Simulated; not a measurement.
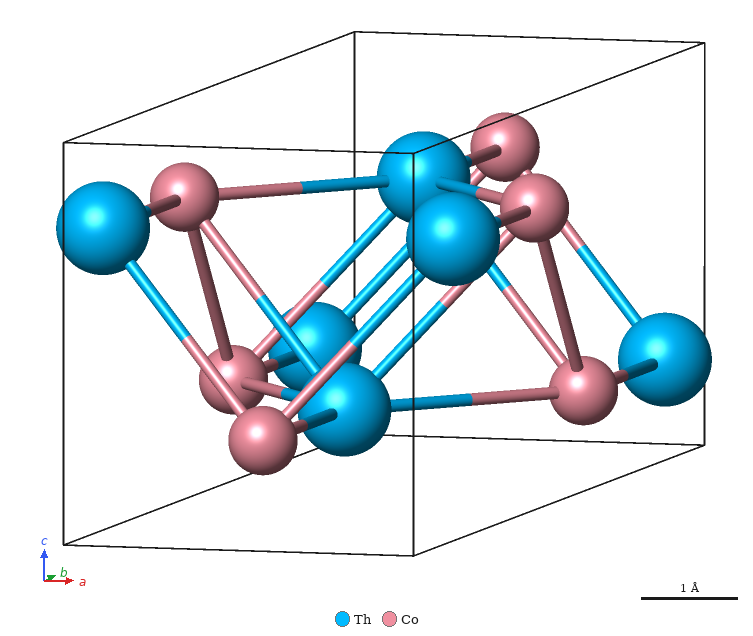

We look at a ball-and-stick model of the crystal slightly off an axis. Atoms at the boundary of the conventional unit cell (the box) are drawn once for each face, edge or corner they touch. Cell: a = 3.80 Å, b = 11.05 Å, c = 4.22 Å, α = 90.00°, β = 90.00°, γ = 90.00°.

Provenance: a structure as deposited in the Crystallography Open Database, scaled to 104.8 % of the listed volume; not relaxed. It was run through an electronic-structure code as a DFT input.

Q: What can be read from this drawing?

A: The material is ThCo. The symmetry is that of Cmcm (No. 63), on a base-centred orthorhombic lattice. The cell holds 8 atoms (4 Th, 4 Co), Z = 4. About every Th there are seven Co at about 2.9 to 3.1 Å. The coordination shell of Co holds seven Th and two Co (about 2.9 to 3.1 Å to Th, 2.8 Å to Co). The bonds build a three-dimensional framework.

Calculation details: unnamed code, DFT, PAW plane waves, PBE, spin-orbit; a 420 eV plane-wave basis, k-points about 0.30 Å⁻¹ apart, Fermi-Dirac smearing of 0.1 eV, no moments seeded, so the run stays non-magnetic, spinor wavefunctions.

Q: Is it conducting or gapped at this level?

A: No gap: in this calculation bands cross the Fermi level.

Q: What does a Bader analysis give?

A: Th +1.15 e; Co -1.15 e.

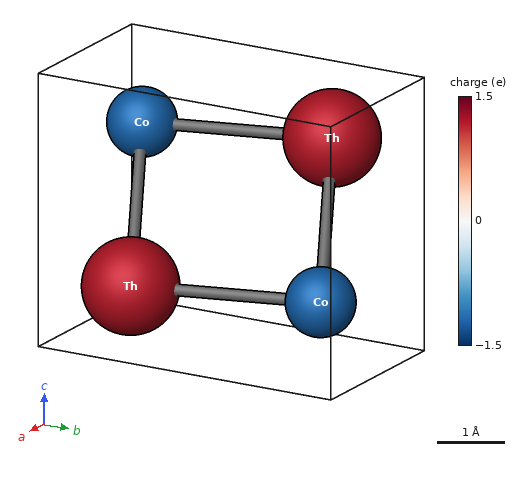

The atoms coloured by those charges. The run's cell of 4 atoms is drawn, so axes and origin can differ from the first picture.

Q: Does the calculation find this structure at rest?

A: No. The largest force is 0.30 eV/Å, on Th. The pressure is -6.4 GPa, so the cell would contract.

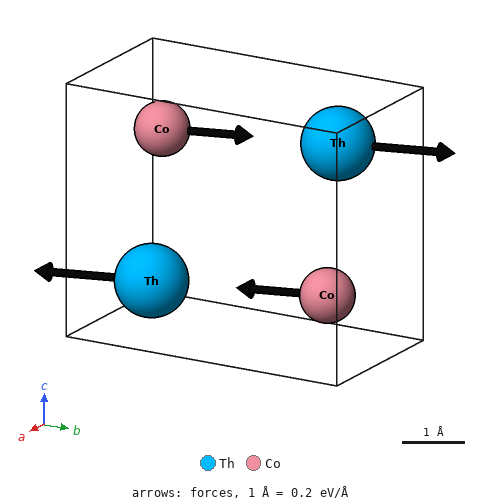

The forces as arrows. The run's cell of 4 atoms is drawn, so axes and origin can differ from the first picture.

Cost: the run behind this (4 atoms in its input) needed 1.8 min of wall time on 2 threads (processor not recorded). The program was a development build.
